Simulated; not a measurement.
System: TaN, space group P6/mmm (No. 191).

Structure:
```xyz
6
Lattice="5.2051 0.0000 0.0000 -2.6025 4.5077 0.0000 0.0000 0.0000 2.9036" Properties=species:S:1:pos:R:3 pbc="T T T"
Ta    0.0000    0.0000    0.0000
Ta    0.0000    3.0052    1.4518
Ta    2.6025    1.5026    1.4518
N     2.6025    0.0000    0.0000
N     1.3013    2.2539    0.0000
N    -1.3013    2.2539    0.0000
```

Displacement pattern for amplitude 1 (x, y, z for each atom, in the order of the cell):
```json
{"atom": "Ta1", "x": "0.00", "y": "0.00", "z": "0.00"}
{"atom": "Ta2", "x": "0.00", "y": "0.00", "z": "0.00"}
{"atom": "Ta3", "x": "0.00", "y": "0.00", "z": "0.00"}
{"atom": "N4", "x": "1.00", "y": "0.00", "z": "0.00"}
{"atom": "N5", "x": "-0.50", "y": "-0.87", "z": "0.00"}
{"atom": "N6", "x": "-0.50", "y": "0.87", "z": "0.00"}
```

How it was computed, with an electronic-structure code: a normal mode of the cell frozen into a crystal at growing amplitude, by plane-wave density functional theory with PAW datasets, free energies less that of the undisturbed cell, pressure positive in compression; scalar-relativistic. Level: PBEsol, no spin polarisation.

wave cutoff 420 eV; k mesh 12×12×16; occupations Gaussian; smearing width 0.15 eV; k shift (0, 0, 0) (mesh steps); start relaxed.

The points at mode amplitude −0.195, −0.065, 0.13 and 0.26 follow from computed ones by symmetry.

Predict the energy change, force along the mode and pressure against mode amplitude. The mode amplitude takes the values −0.2600, −0.1950, −0.1300, −0.0650, 0.0000, 0.0325, 0.0650, 0.0975, 0.1300, 0.1625, 0.1950, 0.2275, 0.2600 Å.

The energy falls on both sides, so the starting structure is a maximum along this path and is unstable to this distortion. The energy change is −1187.1 meV/cell at mode amplitude −0.2600 Å and −1187.1 meV/cell at 0.2600 Å; the lowest computed point is at mode amplitude −0.2600 Å (−1187.1 meV/cell), at the edge of the range, so the minimum may lie beyond it; the curve passes over a maximum at 0.0000 Å (0.0 meV/cell). The force along the mode rises from −7.2 eV/Å at mode amplitude −0.2600 Å to 7.2 eV/Å at 0.2600 Å, and changes sign near 0.000 Å. The pressure goes from −3.260 GPa at mode amplitude −0.2600 Å to −3.260 GPa at 0.2600 Å, not monotonically, with a high of −0.014 GPa at 0.0000 Å. The harmonic force constant k (E = k x²/2 near the start) is −45.4 eV/Å².

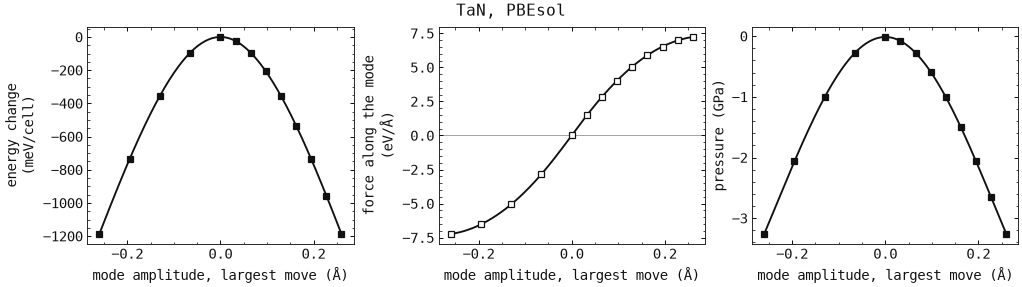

Cost: 9 of the runs behind this (PBEsol single point; inputs of 6 atoms) took 18 to 38 s of wall time each (median 29 s), on 2 threads of Intel Xeon at 2.5 GHz (Skylake/Cascade Lake). Launch command: `dft run input.yaml --threads 2 --pin off --max-ram 5120MiB --backend cpu --events-out ev --progress --plain --runs-dir out`. The hosts were shared, and the program was a development build.
